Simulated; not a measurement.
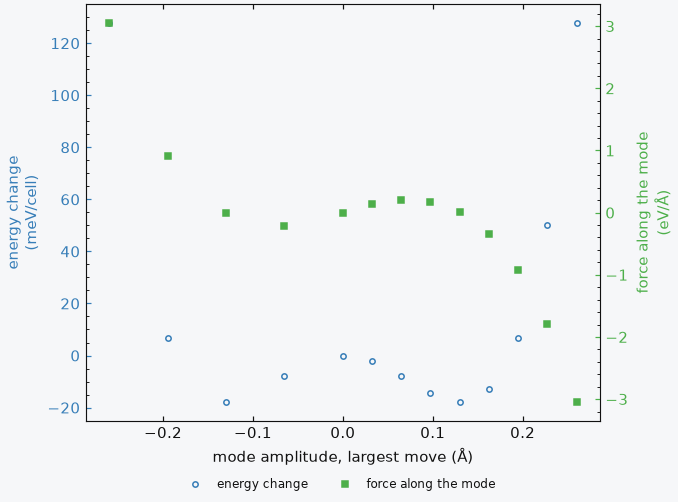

The plot gives the computed energy change and force along the mode against mode amplitude for Si, space group Fmmm (No. 69).

Starting cell:
```xyz
8
Lattice="4.5521 -2.4347 0.0000 4.5521 2.4347 0.0000 0.0000 0.0000 5.3276" Properties=species:S:1:pos:R:3 pbc="T T T"
Si    4.5521    0.0000    4.1050
Si    4.5521    0.0000    1.2227
Si    4.5521   -2.4347    1.4412
Si    4.5521    2.4347    3.8865
Si    6.6117    0.0000    2.6638
Si    2.0595    0.0000    0.0000
Si    2.4926    0.0000    2.6638
Si    7.0447    0.0000    0.0000
```

Displacement pattern for amplitude 1 (x, y, z for each atom, in the order of the cell):
| atom | x | y | z |
| --- | --- | --- | --- |
| Si1 | 1.00 | 0.00 | 0.00 |
| Si2 | −1.00 | 0.00 | 0.00 |
| Si3 | 1.00 | 0.00 | 0.00 |
| Si4 | −1.00 | 0.00 | 0.00 |
| Si5 | 0.00 | 0.00 | −0.79 |
| Si6 | 0.00 | 0.00 | −0.79 |
| Si7 | 0.00 | 0.00 | 0.79 |
| Si8 | 0.00 | 0.00 | 0.79 |

Calculation: a normal mode of the cell frozen into a crystal at growing amplitude, by plane-wave density functional theory with PAW datasets, free energies less that of the undisturbed cell; scalar-relativistic. Level: LDA, no spin polarisation.

| setting | value |
| --- | --- |
| wave cutoff | 420 eV |
| k mesh | 10×10×8 |
| occupations | Gaussian |
| smearing width | 0.15 eV |
| k shift | (0, 0, 0) (mesh steps) |
| start | relaxed |

The points at mode amplitude −0.195, −0.065, 0.13 and 0.26 follow from computed ones by symmetry.

> Does the undistorted structure sit at the bottom of the curve?

No: the energy falls on both sides, so the starting structure is a maximum along this path and is unstable to this distortion.

> At which mode amplitude is the energy change least?

The lowest computed point is at mode amplitude −0.1300 Å (−17.9 meV/cell); there is a further local minimum at 0.1300 Å (−17.9 meV/cell); the curve passes over a maximum at 0.0000 Å (0.0 meV/cell).

The computed values:

```tsv
mode amplitude, largest move (Å)	energy change (meV/cell)	force along the mode (eV/Å)
-0.2600	127.7	3.05
-0.1950	6.9	0.92
-0.1300	-17.9	0.00
-0.0650	-7.9	-0.21
0.0000	0.0	0.00
0.0325	-2.2	0.13
0.0650	-7.9	0.21
0.0975	-14.5	0.18
0.1300	-17.9	0.00
0.1625	-12.9	-0.34
0.1950	6.9	-0.92
0.2275	50.0	-1.80
0.2600	127.7	-3.05
```

Time and hardware: 9 of the runs behind this (LDA single point; inputs of 8 atoms) took 11 to 18 s of wall time each (median 15 s), on 2 threads of virtual AMD Turin (Zen 5). Launch command: `dft run input.yaml --threads 2 --pin off --max-ram 5120MiB --backend cpu --events-out ev --progress --plain --runs-dir out`. The hosts were shared, and the program was a development build.
